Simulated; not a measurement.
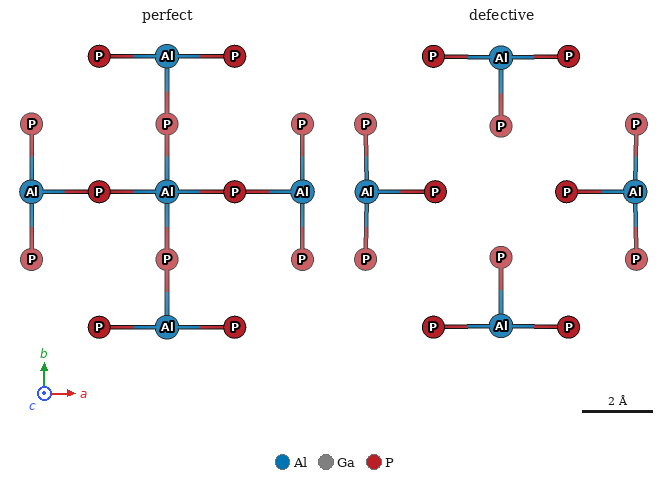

Left: perfect AlGaP₂. Right: the same region with one point defect, after relaxing the atoms in a supercell of 32 sites. Style: ball-and-stick. Shown: the atoms within 5.4 Å of one point, in a slice 3.4 Å thick across the line of sight, along the c axis.

All numbers below come from an electronic-structure code, DFT PBE, scalar-relativistic, plane waves, PAW. Set-up: plane-wave cutoff 420 eV; k-point mesh 3 × 3 × 3; occupations gaussian; smearing width 0.01 eV; collinear spin. The cell is small and the k-mesh coarse, so the numbers are rough. The axes drawn are those of the host's conventional cell.

### What kind of defect was made?

An aluminium atom is taken out (a vacancy).

The charge state of the cell is 0.

### What does the relaxation do around it?

Around the empty Al site the host had 4 P at 2.38 Å; after relaxation the nearest atoms are 4 P at 2.31 Å. Of the host's atoms, a phosphorus atom moves furthest from its site, by 0.07 Å. Relaxing the atoms from the host's sites lowers the energy by 0.06 eV. At a tolerance of 0.02 Å the relaxed supercell has space group I-42m.

Wall times, where recorded: PBE single point (32 atoms), 26 s; PBE relaxation (31 atoms), 3 min. They ran on 4 threads of Arm Neoverse V1. Each time covers all that its run computed. The machines were shared, and the program was a development build.
